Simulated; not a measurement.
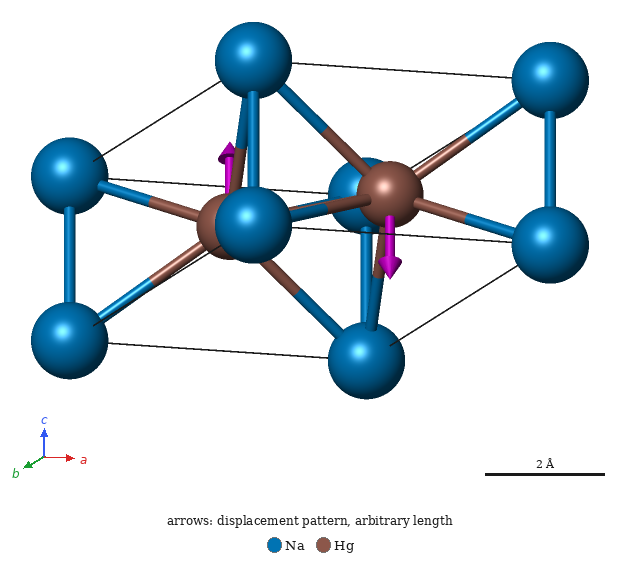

One vibrational mode of crystalline NaHg₂ at the zone centre. The purple arrows are the displacements of the atoms (eigenvector over the root of the mass), of arbitrary overall length and sign. The picture is a ball-and-stick view of the cell of the calculation, seen from a free direction.

These are results of DFT PBEsol, scalar-relativistic, plane waves, PAW, not measurements.

Input file:
```yaml
crystal:
  lattice:
    - [5.0460214578, 0.0, 0.0]
    - [-2.5230107289, 4.3699827705, 0.0]
    - [0.0, 0.0, 3.1756562835]
  atoms:
    - { symbol: Na, position: [0.0, 0.0, 0.0] }
    - { symbol: Hg, position: [0.3333333333, 0.6666666667, 0.5] }
    - { symbol: Hg, position: [0.6666666667, 0.3333333333, 0.5] }
basis:
  ecutwfc: 420
kpoints:
  mp_grid: { grid: [12, 12, 14] }
hamiltonian:
  xc: pbesol
scf:
  occupations: { method: fermi_dirac, width: 0.15 }
output:
  eigenvalues: true
phonons:
  method: dfpt
  eigenvectors: true
```

Launched with:
```bash
dft run input.yaml --threads 1 --pin off --max-ram 3072MiB --backend cpu --events-out ev --progress --plain --runs-dir out
```

The frequencies depend somewhat on the k-mesh and the smearing.

What mode is this, and where does it lie in the spectrum?

This is the B₁g mode at 30 cm⁻¹, the lowest optical level, silent by symmetry (neither infrared- nor Raman-active). The Na atoms stay at rest; all motion is along c; atoms of one kind move against one another, with no net shift of their sublattice.

Time and hardware: a run of the PBEsol phonon calculation behind this took 5.1 min (wall time) on one thread of Arm Neoverse V1, with a peak memory of 1.7 GiB. The host was shared with other jobs. The program was a development build.
